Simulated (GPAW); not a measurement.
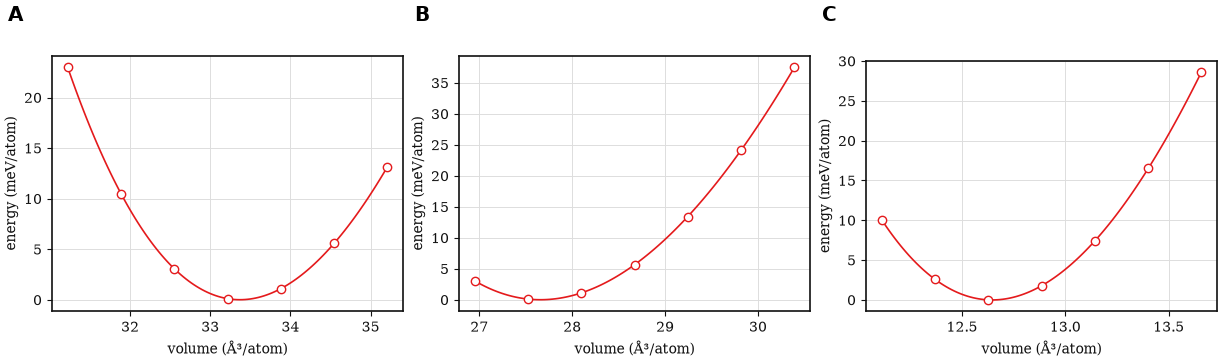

Each panel shows the energy against volume for one of these solids: Cu₂O, Pn-3m (No. 224); HgTe, F-43m (No. 216); PbSe, Fm-3m (No. 225).

Calculation (GPAW 26.7.0): PAW DFT in plane waves, on a grid or in atomic orbitals, no spin polarisation; energies at scaled volumes of the given cell, shape and fractions fixed, counted from the fit's minimum, third-order Birch-Murnaghan fit. Level: PBEsol with D3.

> Match the panels to the solids.

A is HgTe (energy from 0.11 meV/atom to 22.98 meV/atom, V0 33.37 Å³/atom, B0 46.4 GPa); B is PbSe (energy from 0.12 meV/atom to 37.49 meV/atom, V0 27.66 Å³/atom, B0 51.7 GPa); C is Cu₂O (energy from 0.03 meV/atom to 28.57 meV/atom, V0 12.65 Å³/atom, B0 131 GPa).

For HgTe, limits of the calculation: spin-orbit coupling left out, heavy elements.

For PbSe, limits of the calculation: spin-orbit coupling left out, heavy elements.

Cost: 3 timed runs behind this (PBEsol+D3 equation of state; inputs of 2 to 6 atoms) needed 59 s to 4.4 min of wall time each, on one thread of Intel Xeon Platinum 8375C (Ice Lake) or Intel Xeon Platinum 8488C (Sapphire Rapids). The hosts were shared with other jobs.
